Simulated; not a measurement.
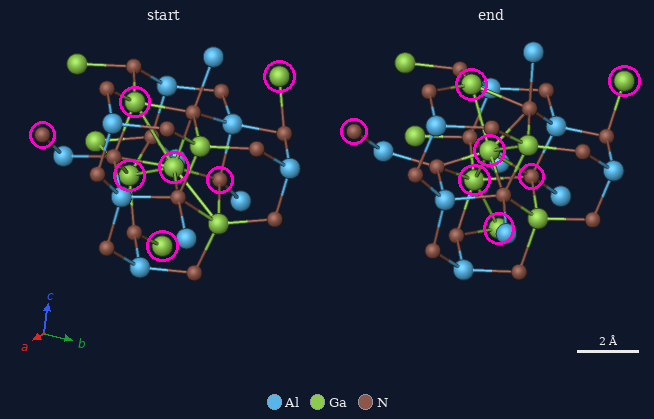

The two relaxed end points of a path for a defect cell of composition Al$_{4}$Ga$_{5}$N$_{8}$ (17 atoms in the cell). A ball-and-stick model of the atoms within 4.6 Å of the middle of the path, seen slightly off an axis. The atoms that move most are ringed. Bonds to atoms that aren't drawn are left out.

The calculation used an electronic-structure code, DFT PBE, scalar-relativistic, plane waves, PAW.

Input
```yaml
crystal:
  lattice:
    - [3.1682734759, 3.1682734759, -4.4631407588]
    - [-3.1682734759, 3.1682734759, 4.4631407588]
    - [3.1682734759, -3.1682734759, 4.4631407588]
  atoms:
    - { symbol: Al, position: [0.4995121216, 0.5303620603, 0.5278333382] }
    - { symbol: Al, position: [0.5038367731, -0.01304497, -0.0068875845] }
    - { symbol: Al, position: [0.0060424435, 0.0126366181, 0.5075040686] }
    - { symbol: Al, position: [-0.0471796251, 0.4925509858, -0.0186945193] }
    - { symbol: Ga, position: [0.5005362197, 0.5354924565, -0.0204273344] }
    - { symbol: Ga, position: [0.5004878784, -0.0172501671, 0.5134754816] }
    - { symbol: Ga, position: [-0.101050096, -0.1479552188, -0.0468672002] }
    - { symbol: Ga, position: [-0.0075846101, 0.5033039399, 0.4997886666] }
    - { symbol: "N", position: [0.2230099119, 0.3704152302, 0.610773098] }
    - { symbol: "N", position: [0.2832419649, 0.8536638286, 0.1352713488] }
    - { symbol: "N", position: [0.762219635, 0.8890746882, 0.6181860736] }
    - { symbol: "N", position: [0.7102438512, 0.3499791237, 0.12258294] }
    - { symbol: "N", position: [0.2652211621, 0.4437127682, 0.1514383421] }
    - { symbol: "N", position: [0.2445540952, 0.8795847698, 0.6310738753] }
    - { symbol: "N", position: [0.7691352546, 0.9087064648, 0.1524402003] }
    - { symbol: "N", position: [0.7063328271, 0.3614288058, 0.5925399619] }
    - { symbol: Ga, position: [0.3788346284, 0.2148312974, 0.1868406714] }
basis:
  ecutwfc: 420
  xc_grid: 2
kpoints:
  mp_grid: { grid: [3, 3, 3], shift: [0.0, 0.0, 0.0] }
hamiltonian:
  xc: pbe
scf:
  occupations: { method: gaussian, width: 0.02 }
output:
  forces: true
neb:
  images: 5
  f_tol: 0.05
  max_iterations: 70
  order_check: false
  final_atoms:
    - { symbol: Al, position: [0.5061573855, 0.5168817431, 0.51304497] }
    - { symbol: Al, position: [0.4974712779, -0.0308499387, -0.0303620603] }
    - { symbol: Al, position: [-0.0051325495, -0.0065941746, 0.4873633819] }
    - { symbol: Al, position: [-0.0112455051, 0.460269389, 0.0074490142] }
    - { symbol: Ga, position: [0.4964847267, 0.48911145, -0.0033039399] }
    - { symbol: Ga, position: [0.6010880186, 0.0469051227, 0.6479552188] }
    - { symbol: Ga, position: [-0.0559197909, -0.0349562368, -0.0354924565] }
    - { symbol: Ga, position: [0.0307256487, 0.5177380455, 0.5172501671] }
    - { symbol: "N", position: [0.2514891054, 0.3649693254, 0.6204152302] }
    - { symbol: "N", position: [0.2077255739, 0.8215083939, 0.0562872318] }
    - { symbol: "N", position: [0.7437337354, 0.8604287898, 0.5912935352] }
    - { symbol: "N", position: [0.7311111561, 0.3449040212, 0.1385711942] }
    - { symbol: "N", position: [0.2726038164, 0.3602647275, 0.1500208763] }
    - { symbol: "N", position: [0.2291113854, 0.8731449469, 0.6109253118] }
    - { symbol: "N", position: [0.7403578678, 0.8525946817, 0.1295847698] }
    - { symbol: "N", position: [0.7816075203, 0.4295781364, 0.6463361714] }
    - { symbol: Ga, position: [0.472009374, 0.164003331, 0.2851687026] }
```

Command:
```bash
dft run input.yaml --threads 4 --pin off --max-ram 8192MiB --backend cpu --events-out ev --progress --plain --runs-dir out
```

### What barrier does the band find between them, and by what path?

The barrier is about 0.54 eV in both directions, with image 3 at the top; the ends have the same energy. A Ga atom travels furthest, 0.81 Å from end to end, along [2 −1 2], on a straight line. It doesn't move alone: Ga (0.70 Å), Ga (0.61 Å), N (0.43 Å), N (0.55 Å) move with it. The band converged in 19 iterations. The largest component of the band force went from 1.2 to 0.039 eV/Å. The climbing image converged on the top of the path. Its curvatures weren't checked.

Energies of the converged images:

```
image  path (Å)  E (eV)
    0      0.00   0.000
    1      0.31   0.124
    2      0.62   0.394
    3      0.92   0.541
    4      1.34   0.397
    5      1.75   0.160
    6      2.16   0.000
```

The geometry at the top of the path:

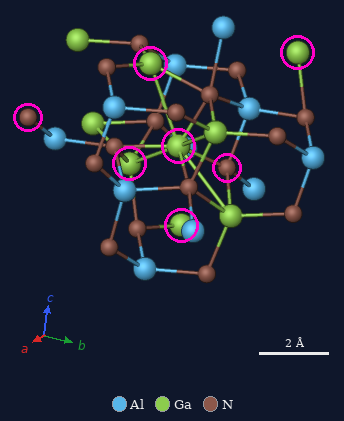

Limits of the set-up: the cell has an odd number of electrons but was run without spin polarisation; the periodic images lie only 6.3 Å apart, so the values are limited by the cell's size.

The run took 6 min on 4 threads of AMD EPYC 9R14 (Zen 4), with other jobs on the host, peak memory 1.5 GiB.
